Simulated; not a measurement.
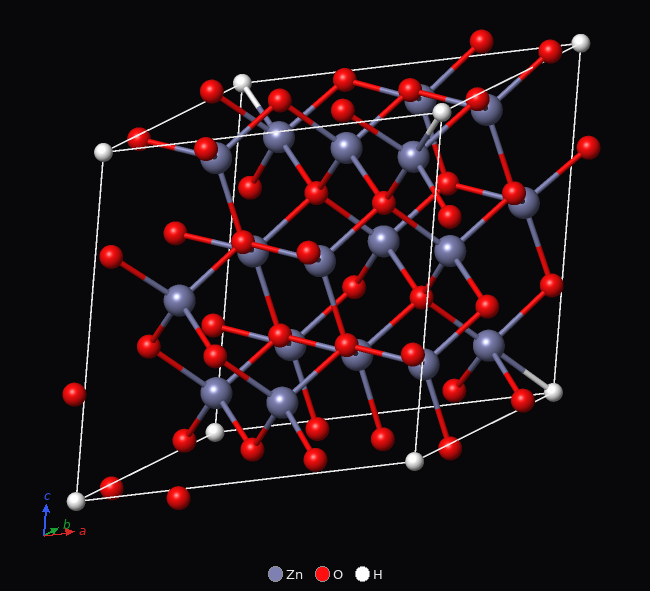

Ball-and-stick drawing of the structure, looking slightly off an axis. The edges of the simulation cell are marked.

The formula is Zn₁₈HO₁₈. With Z = 1, the cell contains 18 Zn, 1 H, 18 O. O is coordinated by four Zn in a tetrahedral arrangement. Each H has three Zn in a trigonal pyramidal arrangement. The bonds build a three-dimensional framework.

Origin of the cell: a structure listed in the Materials Project, repeated into a supercell with a point defect put in. The atoms were relaxed in a fixed cell with the program, DFT PBE, scalar-relativistic, plane waves, PAW.

Cost: the PBE relaxation behind this (37 atoms in its input) took 6.8 min of wall time on 4 threads of AMD EPYC 7R43 (Zen 3), with a peak memory of 2.2 GiB. The host was shared with other jobs. The program was a development build.
